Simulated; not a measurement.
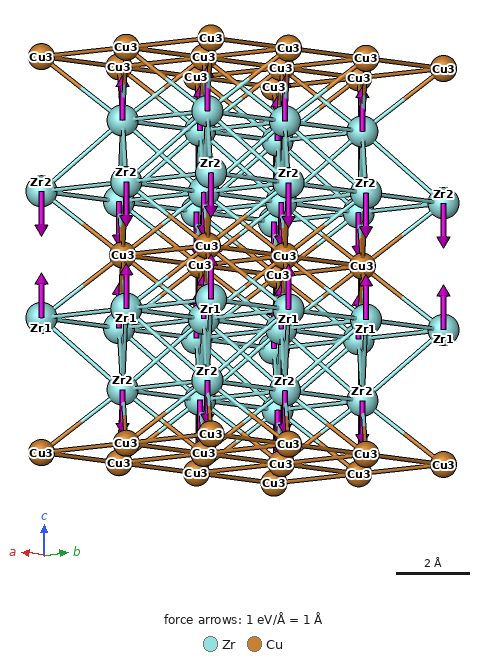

A changed version of a crystal of Zr2Cu (set up in I4/mmm), with the computed forces as purple arrows. Besides, all lengths are scaled by −2.0 % (volume −6.0 %). A ball-and-stick model of the conventional cell (2 times the calculation's cell), repeated 3 × 2 × 1 with one cell outlined, seen from a free direction. Lengths and directions refer to the drawn axes.

Level of theory: DFT, LDA, PAW with the program's default frozen-core files, scalar-relativistic. Set-up: plane-wave cutoff 420 eV; k-point mesh 14 × 14 × 14; occupations fermi dirac; smearing width 0.05 eV; no spin polarisation.

> Where do the forces point?

The atoms keep their fractional coordinates. No relaxation follows. It lowers the energy by 19.7 meV per atom. The pressure goes from −6.0 to 0.9 GPa. The principal stresses (compression positive) are 1.1 GPa along c and 0.9 GPa across it. The largest forces, 1.3 eV/Å, act on Zr1 and Zr2; on Zr2 it points along −c. Some distances before and after: Zr–Zr 3.220 → 3.155 Å, Cu–Cu 3.220 → 3.155 Å, Zr–Zr 3.039 → 2.977 Å, Cu–Zr 2.896 → 2.837 Å. The space group stays I4/mmm (No. 139).

Of two timed runs behind this (inputs of 3 atoms), the shorter took 20 s of wall time and the longer 55 s, on one thread of Arm Neoverse V1. Launch command: `dft run input.yaml --threads 1 --pin off --max-ram 4096MiB --backend cpu --events-out ev --progress --plain --runs-dir out`. The hosts were shared with other jobs. The program was a development build.
